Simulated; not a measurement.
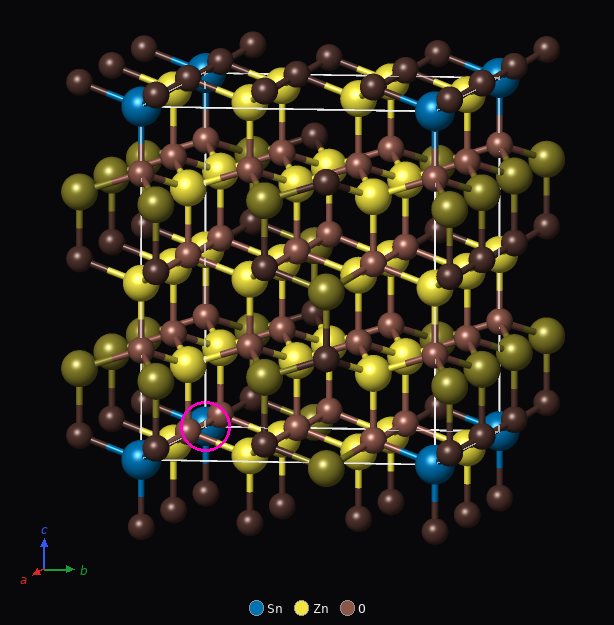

The figure gives a ball-and-stick picture of the atoms, viewed slightly off an axis. The cell (the run's own, in a reduced setting) is outlined; an atom on or near a face, edge or corner is repeated at each equivalent position. Outside the box, the atoms bonded to those within are drawn, in fainter colours.

A stick is drawn for O–Sn up to 2.67 Å, O–Zn up to 2.44 Å (cut-off distances).

The composition is Zn₂₃SnO₂₄.

### Describe the environment of the Zn atoms.

Each Zn has four O in a tetrahedral arrangement.

### What is the topology of the bonding, in broad terms?

The bonds build a three-dimensional framework.

The model was built from a measured structure from the Crystallography Open Database, repeated into a supercell with a point defect put in. Earlier steps of the study may have refined or changed the cell and positions. It went into a calculation with the program.

At this level of theory the cell isn't at rest (compressed, at 9 GPa and force components up to 1.4 eV/Å), so its distances can differ from those at equilibrium, the more so the softer the solid.

Time and hardware: a run of the calculation behind this (48 atoms in its input) took 34 s of wall time on 4 threads of Intel Xeon 6975P-C (Granite Rapids), with a peak memory of 3.4 GiB. The host was shared with other jobs. The program was a development build.
